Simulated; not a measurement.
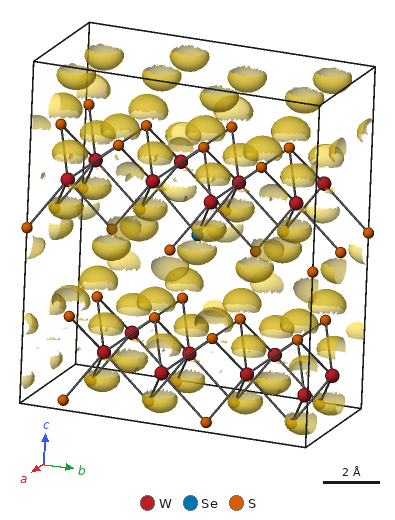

Figure. Se on a sulfur site in WS2 (48-site supercell, charge +1 at the neutral defect's positions). Change of density from the neutral defect, for each electron removed, positive where density is lost: yellow surfaces at +0.003, none at −0.003 1/Å³, in the supercell (defect at the centre) seen slightly off an axis (the regions close to the nuclei are left out). Cores are masked to 1.0 Å (W), 0.8 Å (Se) and 0.7 Å (S).

Host space group R3m; k mesh 2×1×1, Gaussian smearing of 0.05 eV; spin-polarised; the charge is compensated by a uniform background, with no correction for the cell's size. Periodic copies of the defect are only 6.3 Å apart, so its states may overlap. The defect started at one place with small seeded moments; other sites and spin states weren't tried.

These are results of an electronic-structure code, DFT PBE, scalar-relativistic, plane waves, PAW, not measurements.

In a PAW calculation such maps are meaningful between the atoms, not at the nuclei.

**Where does the charge come from or go?**

The map is the change of the whole density, so it holds the host's screening as well as the carrier: under 10 % of it stands above the even share that like atoms far from the site hold, and about 10 % lies on the four atoms within 2.6 Å of the site, out of 48.
- Shares are sums over atomic cells sized by the Bader volumes.
- Neither charge state keeps a moment in this calculation; in the one with an odd electron count both spins share partly filled bands, which isn't shown to be the ground state.
- The charged cell has no gap at its Fermi level and the moment changes by less than the charge: the charge is exchanged largely with partly filled bands or levels, so in this small cell it isn't a clean charge state of the defect, whatever the isolated defect does.

Run times: 120 s (charged defect), 3.3 s (perfect supercell) and 120 s (neutral defect), on 4 threads of Intel(R) Xeon(R) 6975P-C (Granite Rapids), with other jobs on the host.
